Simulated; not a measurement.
CaF₂: single-point calculation

System: CaF₂ (Fm-3m, 12 atoms in the cell).
Method: DFT r2SCAN, scalar-relativistic, plane waves, PAW, no spin polarisation.

The structure derives from a Materials Project entry. It belongs to a series of runs on one base structure; here: band edges sought over the zone. Figures and captions count atoms from 1; the log counts them from 0 in places.

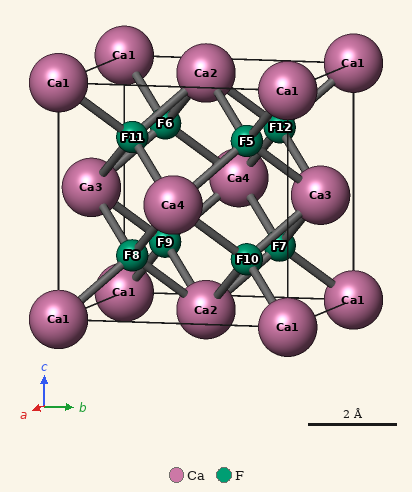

Figure 1. The structure (ball-and-stick view of the cell of the calculation, seen slightly off an axis; atoms are numbered from 1 in the order of the input). An atom can appear more than once, as a periodic image.

Input file:
```yaml
crystal:
  lattice:
    - [5.439216372, 0.0, 0.0]
    - [0.0, -5.439216372, 0.0]
    - [0.0, 0.0, -5.439216372]
  atoms:
    - { symbol: Ca, position: [0.0, 1.0, 1.0] }
    - { symbol: Ca, position: [0.5, 0.5, 1.0] }
    - { symbol: Ca, position: [0.5, 1.0, 0.5] }
    - { symbol: Ca, position: [0.0, 0.5, 0.5] }
    - { symbol: F, position: [0.75, 0.75, 0.75] }
    - { symbol: F, position: [0.25, 0.25, 0.75] }
    - { symbol: F, position: [0.25, 0.75, 0.25] }
    - { symbol: F, position: [0.75, 0.25, 0.25] }
    - { symbol: F, position: [0.25, 0.25, 0.25] }
    - { symbol: F, position: [0.75, 0.75, 0.25] }
    - { symbol: F, position: [0.75, 0.25, 0.75] }
    - { symbol: F, position: [0.25, 0.75, 0.75] }
basis:
  ecutwfc: 500
kpoints:
  mp_grid: { grid: [6, 6, 6] }
  band_path: { path: [VBM, CBM], npoints: 2 }
hamiltonian:
  xc: r2scan
scf:
  occupations: { method: gaussian, width: 0.02 }
output:
  forces: true
  stress: true
  eigenvalues: true
checkpoint:
  read: start.run
  write: ck
  compress: false
  write_wavefunctions: false
  write_every: 100000
```

Run on 2 threads of AMD EPYC (Zen 3), 189 GiB of memory available, shared host.

Launch command:
```bash
dft run input.yaml --threads 2 --pin off --max-ram 5120MiB --backend cpu --events-out ev --progress --plain --runs-dir out
```

The program's output:
```
Engine: dft, x86_64-unknown-linux-gnu
Pseudopotentials: kind: paw
Pseudopotential: Ca, paw, valence charge 10, recommended cutoff 500 eV (meta_gga), Ca.paw
Pseudopotential: F, paw, valence charge 7, recommended cutoff 500 eV (meta_gga), F.paw
Functional definition: r2SCAN
  parameter k0 = 0.174
  parameter k1 = 0.065
  parameter a1 = 4.9479
  exchange = r2scan_x(k0 = k0, k1 = k1, a1 = a1)
  correlation = r2scan_c
Crystal: 12 atoms, lattice volume = 160.920 Å³
Basis set: ecut = 500 eV, 4067 PW (Γ), exchange–correlation on 160×160×160 points (64 copies of the dense FFT grid, shifted against one another)
Bands: 60, of which v1, the nominal top of the filled ones, is band 48 counted from 1 (47 counted from 0)
Symmetry: 192 space group operations
Space group: Fm-3m (ITA 225), of the structure as read, at distance tolerance 5.4e-5 Å
k-points: 20 of 216
Non-local potential: Ca, projectors of the file, l = 0: 3, l = 1: 2, l = 2: 2
Non-local potential: F, projectors of the file, l = 0: 2, l = 1: 2, l = 2: 1
PAW form: soft (Blöchl's): semilocal exchange-correlation on the pseudo side does not see the compensation charge
PAW frozen core: Ca, regenerated for the run's functional (the file was generated under x = pbe(κ = 0.804, μ = 0.2195149727645171), c = pbe(β = 0.06672455060314922))
PAW frozen core: F, regenerated for the run's functional (the file was generated under x = pbe(κ = 0.804, μ = 0.2195149727645171), c = pbe(β = 0.06672455060314922))
PAW one-centre angular grid: Ca, 302 points (default); XC on 160 Gauss nodes
PAW one-centre angular grid: F, 302 points (default); XC on 160 Gauss nodes
Initial density: read from a saved state, or passed on in memory by an earlier SCF of this step, an earlier step, the calling program or the single point that the run made first
Initial wavefunctions: pseudopotential atomic-orbital guess
Functional: x = r2scan, c = r2scan; τ floored in thin density (d = 2e-4 eV/Å³)
iter 1 solved again at ethr=2.34e-9 eV; its pass at ethr=3.10e-3 eV (dr2=2.25e-6 eV) is discarded
SCF iter   1: F=—  HF=-13792.478603 eV  |F-HF|=—  |Δ(HF+E_count)|=         —  Δρ=3.85e-7  dr2=3.53e-10  dr2_τ=1.99e-11  ethr=2.34e-9  ⟨swp⟩=4.8  Hψ=9856  notcnv=0
preconditioner: auto → Resta (q_TF=auto, 2.503 Å⁻¹)  ε∞=3.0  [insulator: Δε(μ)=8.032 eV  Ē_g=19.280 eV  σ=0.020 eV  W_gap=1.00  n_scr=32 (ndim 8)  ℏωp=27.5 eV  f_vac=0.118  D(μ)=0.00/eV (n_scr^D=0)  ε∞_Penn≈3.0]
SCF iter   2: F=-13792.478603 eV  HF=-13792.478603 eV  |F-HF|=1.40e-10  |Δ(HF+E_count)|=   2.89e-7  Δρ=2.75e-7  dr2=1.73e-10  dr2_τ=7.52e-12  ethr=1.00e-12  ⟨swp⟩=7.0  Hψ=4112  notcnv=0
SCF 1 converged in 2 iterations: F = -13792.478603 eV  dr2 = 1.73e-10
  greatest PAW one-centre occupation: 0.995 electrons in one spin orbital (limit 2), on the Ca atom at site 3 (counted from 0), in its partial waves of l = 0
NSCF: frozen V_eff on 20 k-points
NSCF: frozen V_eff on 20 k-points
NSCF: frozen V_eff on 20 k-points
NSCF: frozen V_eff on 5 k-points
NSCF: frozen V_eff on 3 k-points
NSCF: frozen V_eff on 3 k-points
NSCF: frozen V_eff on 3 k-points
NSCF: frozen V_eff on 3 k-points
NSCF: frozen V_eff on 3 k-points
SCF converged after 2 iterations
Free energy (F): -13792.478603 eV
Harris-Foulkes:  -13792.478603 eV  (|F-HF|=1.40e-10)
Internal energy: -13792.478603 eV  (E = F + TS)
E sigma→0 (E₀):  -13792.478603 eV
Fermi energy:    6.882452 eV
--- Per-component energies (eV) ---
  E_band       = -825.267200
  E_kinetic    = 2788.369483
  E_local      = -7120.982060  (includes V_loc(G=0)·N_el)
  E_nonlocal   = 833.638257
  E_hartree    = 2538.438523
  E_xc         = -1190.035987
  E_vxc        = -1717.996624  (∫ρ·V_xc dr)
  E_paw        = -5079.852576  (= ΣΔE_a)
  E_vpaw       = -800.766321  (= ΣTr[D̂ρ^β])
  E_aug_tail   = 0.008588  (compensation charges beyond the density's cutoff)
  E_vtau       = 115.583941  (kinetic-family band-sum trace: ∫τ·v_τ [+ j·A + Jᵃ·Aᵃ] dr)
  E_ewald      = -6560.929039
  E_core_change = -1.133793  (= ΣΔE_core)
  E_smearing   = -0.000000  (= −TS)
  E_closure    = 0.000000  (closes the sum)
  Σ components = -13792.478603   (vs F -13792.478603, Δ=0.00e0)
--- Forces (eV/Å), atoms counted from 1 ---
  atom   1  Ca     0.00000000     0.00000000     0.00000000
  atom   2  Ca     0.00000000     0.00000000     0.00000000
  atom   3  Ca     0.00000000    -0.00000000    -0.00000000
  atom   4  Ca     0.00000000     0.00000000    -0.00000000
  atom   5  F     -0.00000000     0.00000000     0.00000000
  atom   6  F     -0.00000000    -0.00000000    -0.00000000
  atom   7  F     -0.00000000    -0.00000000    -0.00000000
  atom   8  F     -0.00000000     0.00000000     0.00000000
  atom   9  F     -0.00000000     0.00000000     0.00000000
  atom  10  F     -0.00000000     0.00000000    -0.00000000
  atom  11  F      0.00000000     0.00000000    -0.00000000
  atom  12  F      0.00000000     0.00000000    -0.00000000
  max |Σ_I F_I| component: 7.74e-20 eV/Å
--- Stress (GPa, compression-positive) ---
       -0.001436       0.000000       0.000000
        0.000000      -0.001436       0.000000
        0.000000      -0.000000      -0.001436
  P = ⅓ Tr σ = -0.0014 GPa (-0.014 kbar)
--- Band table (eV; the first three rows and the last of 20) ---
  k-point 0: bands = ["-34.3185", "-34.2711", "-34.2711", "-34.2711", "-18.4778", "-18.4778", "-18.4778", "-18.2253", "-17.7647", "-17.7647", "-17.7647", "-17.4598", "-14.4878", "-14.4878", "-14.4878", "-14.4878", "-14.4878", "-14.4878", "-14.3790", "-14.3790", "-14.3790", "-13.7939", "-13.7939", "-13.7939", "0.1359", "0.1359", "0.1359", "0.7320", "0.7320", "0.7320", "1.1934", "1.1934", "1.1934", "1.1934", "1.1934", "1.1934", "2.5063", "2.5063", "2.5063", "2.5063", "2.5063", "2.5063", "2.6057", "2.6057", "2.6057", "2.8666", "2.8666", "2.8666", "10.8983", "11.6554", "11.6554", "11.6554", "12.9088", "12.9088", "13.3886", "13.3886", "13.3886", "13.8436", "13.8436", "13.8436"]
  k-point 1: bands = ["-34.3154", "-34.2743", "-34.2711", "-34.2711", "-18.4627", "-18.4375", "-18.4375", "-18.2442", "-17.8226", "-17.8226", "-17.7450", "-17.4811", "-14.4885", "-14.4885", "-14.4806", "-14.4806", "-14.4307", "-14.4307", "-14.3864", "-14.3864", "-14.3392", "-13.8329", "-13.8325", "-13.8325", "0.2024", "0.2024", "0.2743", "0.7528", "0.7528", "0.8562", "1.1196", "1.1196", "1.1482", "1.1482", "1.2728", "1.2728", "2.3997", "2.4084", "2.4084", "2.5236", "2.5236", "2.5297", "2.5297", "2.6114", "2.6114", "2.6982", "2.8478", "2.8478", "11.1424", "11.7270", "11.7270", "11.7452", "12.8874", "12.9640", "13.4320", "13.4320", "13.5398", "13.7684", "13.7684", "13.7720"]
  k-point 2: bands = ["-34.3067", "-34.2830", "-34.2711", "-34.2711", "-18.4202", "-18.3232", "-18.3232", "-18.2943", "-17.9712", "-17.9712", "-17.6908", "-17.5385", "-14.4897", "-14.4897", "-14.4608", "-14.4608", "-14.4064", "-14.4064", "-14.2847", "-14.2847", "-14.2311", "-13.9425", "-13.9425", "-13.9392", "0.3850", "0.3850", "0.6664", "0.8156", "0.8156", "0.9223", "0.9223", "1.0394", "1.0394", "1.2063", "1.4951", "1.4951", "1.8789", "2.1492", "2.1492", "2.2623", "2.5659", "2.5659", "2.5770", "2.5770", "2.6196", "2.6196", "2.8022", "2.8022", "11.7712", "11.8917", "11.8917", "11.9749", "12.8352", "13.1193", "13.5672", "13.5672", "13.5840", "13.5922", "13.5922", "13.9215"]
  k-point 19: bands = ["-34.2829", "-34.2829", "-34.2829", "-34.2829", "-18.2738", "-18.2738", "-18.2738", "-18.2738", "-17.8846", "-17.8846", "-17.8846", "-17.8846", "-14.4227", "-14.4227", "-14.4227", "-14.4227", "-14.4227", "-14.4227", "-14.4227", "-14.4227", "-13.9674", "-13.9674", "-13.9674", "-13.9674", "1.3407", "1.3407", "1.3407", "1.3407", "1.3407", "1.3407", "1.3407", "1.3407", "1.5842", "1.5842", "1.5842", "1.5842", "1.6086", "1.6086", "1.6086", "1.6086", "2.0202", "2.0202", "2.0202", "2.0202", "2.0202", "2.0202", "2.0202", "2.0202", "13.1057", "13.1057", "13.1057", "13.1057", "13.1057", "13.1057", "13.1057", "13.1057", "13.6209", "13.6209", "13.6209", "13.6209"]
```

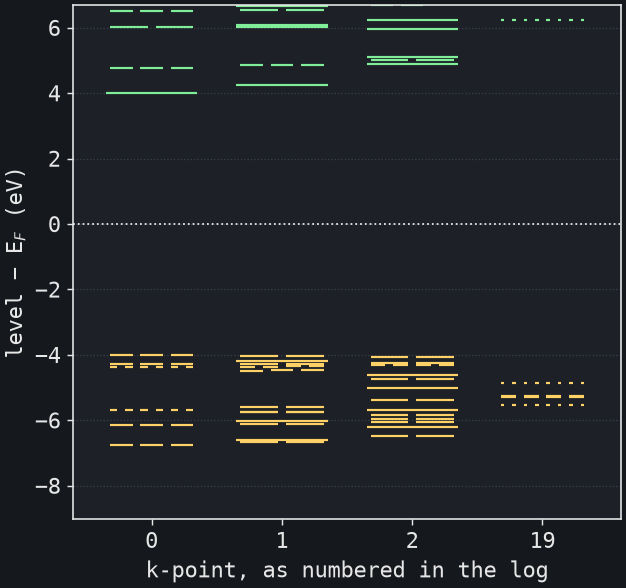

Figure 2. Kohn–Sham levels near the Fermi level (dotted) at the few k-points that the log prints; levels within 0.02 eV of each other stand side by side. Among these points the highest filled and lowest empty levels are 8.03 eV apart, which is the gap on the mesh.

Summary:

| quantity | value |
| --- | --- |
| outcome | converged |
| space group (tolerance 0.01 Å) | Fm-3m (225) |
| electrons treated | 96 |
| free energy | −13792.4786 eV |
| Fermi energy | 6.882 eV |
| gap on the k-point mesh | 8.03 eV |
| gap on the band path | 8.03 eV |
| pressure | 0.00 GPa |
| largest force (length of the vector) | under 0.001 eV/Å |
| wall time | 89 s (CPU time 1.9 min) |
| peak memory | 0.77 GiB |
